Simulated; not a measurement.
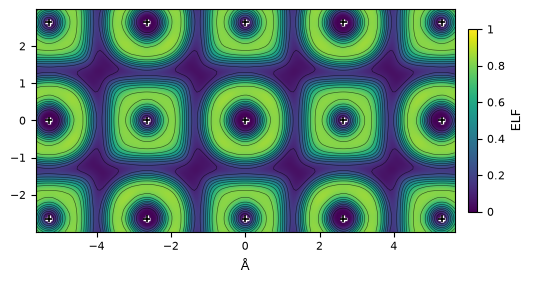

The electron localisation function on a plane through atoms (crosses mark nuclei in the plane).

The calculation used DFT, HSE06, plane waves, PAW.

Candidates:
A. C, a = 2.50 Å, b = 2.50 Å, c = 4.31 Å, α = 90.00°, β = 90.00°, γ = 120.00°. Space group P6₃/mmc; started from the lonsdaleite (2H) prototype, which need not be the ambient phase; changed on purpose from its base cell (uniaxial z strain +3.4%); computed pressure about −19 GPa in this cell.
B. LiCl, a = 3.61 Å, b = 3.61 Å, c = 9.07 Å, α = 90.00°, β = 90.00°, γ = 120.00°. Space group R-3m; started from the rocksalt prototype, which need not be the ambient phase; changed on purpose from its base cell (shear 111 strain +2.4%).
C. LaN, a = 5.29 Å, b = 5.29 Å, c = 5.29 Å, α = 90.00°, β = 90.00°, γ = 90.00°. Space group Fm-3m; started from the measured structure prototype, which need not be the ambient phase.

**Which candidate gave the map?**

Candidate C: LaN on the (100) plane of the conventional cell, which holds La and N. La–N (2.64 Å): the ELF is about 0.20 at the midpoint (an ionic contact with no shared pair).

Wall times: HSE06 single point (2 runs, 2 to 4 atoms), 27 to 31 s each on 4 threads; HSE06 relaxation (2 atoms), 2.9 min on 2 threads. They ran on Arm Neoverse N1. Each time covers all that its run computed. The hosts were shared, and the program was a development build.
